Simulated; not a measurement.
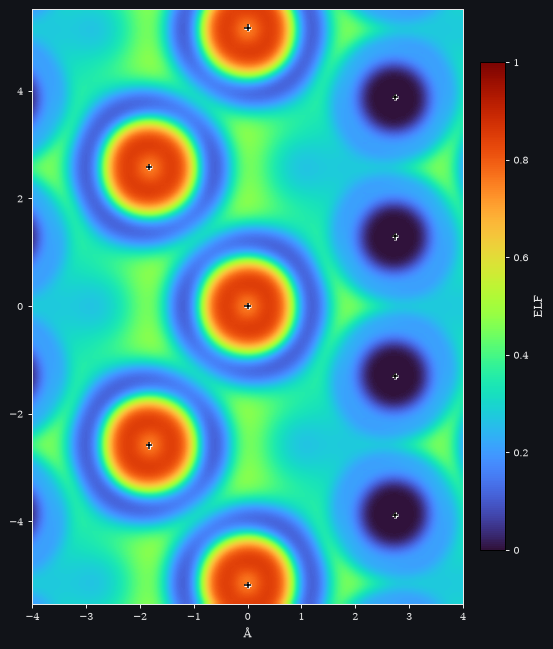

The ELF on a plane through atoms (crosses mark nuclei in the plane).

Computed with DFT PBEsol, scalar-relativistic, plane waves, PAW.

Candidates:
A. HfZn$_{2}$, a = 7.32 Å, b = 7.32 Å, c = 7.32 Å, α = 90.00°, β = 90.00°, γ = 90.00°. Space group Fd-3m; computed pressure about −4 GPa in this cell.
B. HfRh$_{3}$, a = 3.90 Å, b = 3.90 Å, c = 3.90 Å, α = 90.00°, β = 90.00°, γ = 90.00°. Space group Pm-3m; computed without spin polarisation.
C. Ag$_{3}$Sb, a = 2.99 Å, b = 4.82 Å, c = 5.22 Å, α = 90.00°, β = 90.00°, γ = 90.00°. Space group Pmm2.

Q: Which system is this?

A: Candidate A: HfZn$_{2}$ on the (110) plane of the conventional cell, which holds Hf and Zn. Zn–Zn (2.59 Å): the ELF is about 0.30 at the midpoint (no localised pair shows between them). Hf–Zn (3.03 Å): the ELF is about 0.25 at the midpoint (no localised pair shows between them).

Timing: 3 timed runs behind this (inputs of 4 to 6 atoms) took 17 s to 3 min of wall time each, on one thread of various Arm Neoverse processors. The hosts were shared, and the program was a development build.
